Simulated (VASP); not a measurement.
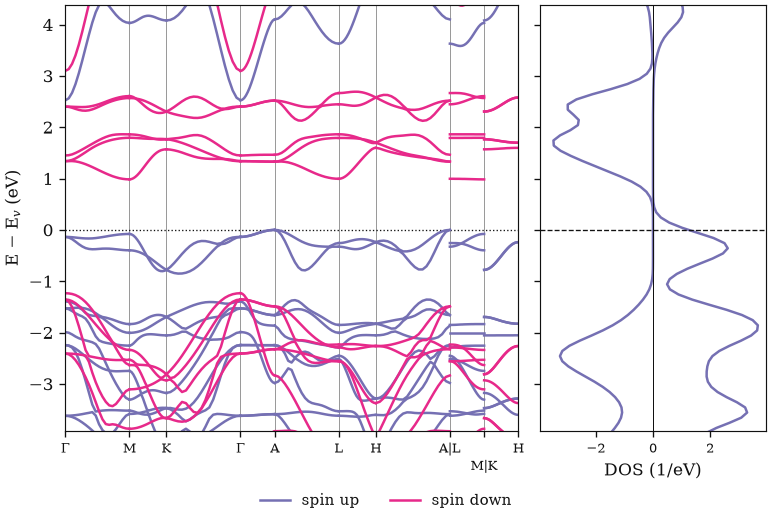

Band structure and density of states. Energies are counted from the top of the valence band. Spin-down states are drawn negative. The DOS curve is built from the levels of the k mesh with Gaussians 0.55 eV wide, which also blur the band edges; ripples of that width can come from the mesh.

**Which Bravais lattice do the labels of the path belong to?**

A hexagonal (primitive) lattice: the path Γ–M–K–Γ–A–L–H–A|L–M|K–H runs through the special points of its Brillouin zone.

This input was run:

POSCAR:
```
MnBr2
1.0
    3.8200000000      0.0000000000      0.0000000000
   -1.9100000000      3.3082170425      0.0000000000
    0.0000000000      0.0000000000      6.1900000000
Br Mn
2 1
Direct
    0.6666666667      0.3333333333      0.7500000000
    0.3333333333      0.6666666667      0.2500000000
    0.0000000000      0.0000000000      0.0000000000
```

INCAR.step1:
```
PREC = Accurate
ENCUT = 520
EDIFF = 1E-6
ISMEAR = 0
SIGMA = 0.02
LREAL = False
LASPH = True
NELM = 100
ALGO = Normal
ISIF = 2
LWAVE = False
LCHARG = True
ISPIN = 2
MAGMOM = 0 0 4
LORBIT = 11
LMAXMIX = 4
```

KPOINTS.step1:
```
regular mesh
0
Gamma
  8 8 6
```

INCAR.step2:
```
PREC = Accurate
ENCUT = 520
EDIFF = 1E-6
ISMEAR = 0
SIGMA = 0.05
LREAL = False
LASPH = True
NELM = 100
ALGO = Normal
ISIF = 2
LWAVE = False
LCHARG = False
ISPIN = 2
MAGMOM = 0 0 4
LORBIT = 11
LMAXMIX = 4
ICHARG = 11
```

KPOINTS.step2:
```
path GMKGALHA,LM,KH
20
line-mode
reciprocal
 0.0000000000  0.0000000000  0.0000000000  G
 0.5000000000  0.0000000000  0.0000000000  M

 0.5000000000  0.0000000000  0.0000000000  M
 0.3333333333  0.3333333333  0.0000000000  K

 0.3333333333  0.3333333333  0.0000000000  K
 0.0000000000  0.0000000000  0.0000000000  G

 0.0000000000  0.0000000000  0.0000000000  G
 0.0000000000  0.0000000000  0.5000000000  A

 0.0000000000  0.0000000000  0.5000000000  A
 0.5000000000  0.0000000000  0.5000000000  L

 0.5000000000  0.0000000000  0.5000000000  L
 0.3333333333  0.3333333333  0.5000000000  H

 0.3333333333  0.3333333333  0.5000000000  H
 0.0000000000  0.0000000000  0.5000000000  A

 0.5000000000  0.0000000000  0.5000000000  L
 0.5000000000  0.0000000000  0.0000000000  M

 0.3333333333  0.3333333333  0.0000000000  K
 0.3333333333  0.3333333333  0.5000000000  H
```

System: CdI2-type MnBr2, space group P-3m1 (No. 164), 3 atoms in the cell.

Computed with VASP 6.6.1: LDA, VASP PAW LDA potentials, release 64 (Br, Mn_pv), collinear spin, ferromagnetic start, no spin-orbit coupling, 8×8×6 k mesh, 520 eV cutoff, Gaussian smearing of 0.02 eV.

**What does the band structure say about the gap?**

The bands leave a gap. The gap along this path is 0.98 eV and indirect, from the valence-band top at A to the conduction-band bottom at M; the smallest direct gap within one spin is 2.57 eV, at Γ. The top filled level has spin up and the bottom empty one spin down.

**What do the unequal spin channels mean for the moment?**

The two spin channels differ: the cell has a net moment of 5.0 μB, with spin up in the majority.

The cell's inner coordinates are idealised or old. Spin-orbit coupling is left out, which matters for Br. The magnetic state is the one that this start led to; another may lie lower. LDA, GGA and most meta-GGA functionals understate gaps.

Timing: the LDA band structure behind this (3 atoms in its input) took 3.1 min (wall time) on one MPI rank of Intel Xeon Platinum 8488C (Sapphire Rapids). The command was `mpirun -np 1 vasp_std > vasp.out`. The host was shared with other jobs, which can slow a run.
